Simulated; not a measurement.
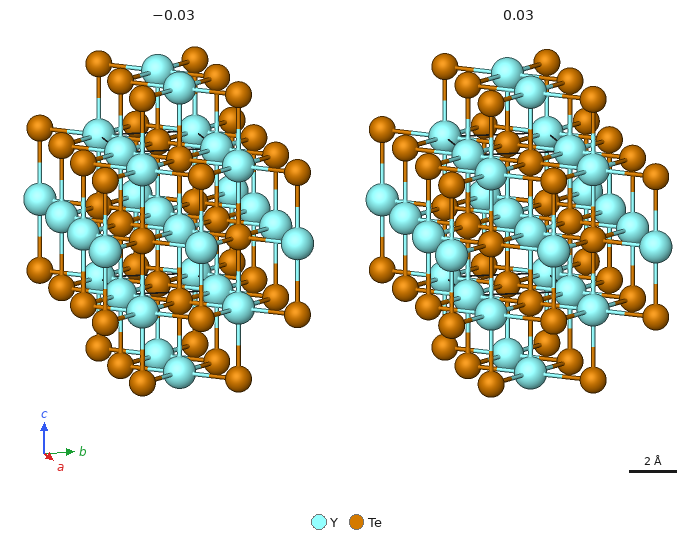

A crystal of YTe (set up in Fm-3m), under biaxial strain in the a–b plane (c relaxed, atoms fixed by symmetry), with energies (extrapolated to zero smearing) counted from the relaxed crystal, which is the row at zero; the cubic crystal is set up in a tetragonal cell with a = a(cubic)/√2 and c = a(cubic). The picture shows the first and the last member. The picture is a ball-and-stick view of the cell of the calculation, repeated 2 × 1 × 1 with one cell outlined, seen slightly off an axis.

Computed with an electronic-structure code: DFT r2SCAN, scalar-relativistic, plane waves, PAW. Settings: plane-wave cutoff 500 eV; k-point mesh 12 × 12 × 8; occupations gaussian; smearing width 0.1 eV; no spin polarisation; force threshold 0.008 eV/Å.

```json
{"strain": "−0.03", "energy (meV/atom)": "32.84", "a (Å)": "4.228", "c (Å)": "6.204"}
{"strain": "−0.015", "energy (meV/atom)": "?", "a (Å)": "?", "c (Å)": "?"}
{"strain": "0.0", "energy (meV/atom)": "0.00", "a (Å)": "4.359", "c (Å)": "6.165"}
{"strain": "0.015", "energy (meV/atom)": "6.86", "a (Å)": "4.425", "c (Å)": "6.145"}
{"strain": "0.03", "energy (meV/atom)": "25.73", "a (Å)": "4.490", "c (Å)": "6.123"}
```

One row is withheld. What does the calculation give there?

A parabola through three neighbouring rows (−0.03, 0.0, 0.015) gives, with Lagrange weights, (0.3333)(32.84) + (1.0000)(0.00) + (−0.3333)(6.86) = 8.66 meV/atom. The calculation gives 7.70 meV/atom (a = 4.294 Å, c = 6.186 Å). The estimate is 0.96 meV/atom too high. From the first member to the last: Te–Y 2.990 → 3.175 Å, Te–Y 3.102 → 3.062 Å.

The whole series:

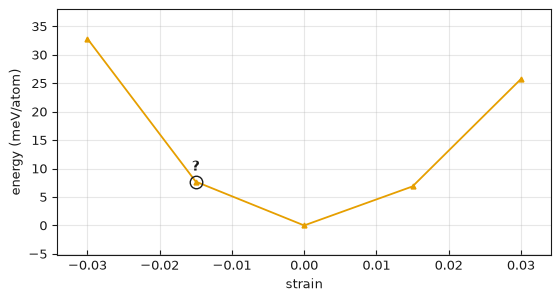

Whether another phase lies lower wasn't checked.

Wall-clock times with 4 atoms in the input, where recorded: r2SCAN single point, 82 s; r2SCAN cell relaxation (4 runs), 4.9 to 6.2 min each. They ran on one thread of Arm Neoverse V1. Launch command: `dft run input.yaml --threads 1 --pin off --max-ram 2560MiB --backend cpu --events-out ev --progress --plain --runs-dir out`. The times give a sense of scale, and aren't a controlled comparison. The hosts were shared, and the program was a development build.
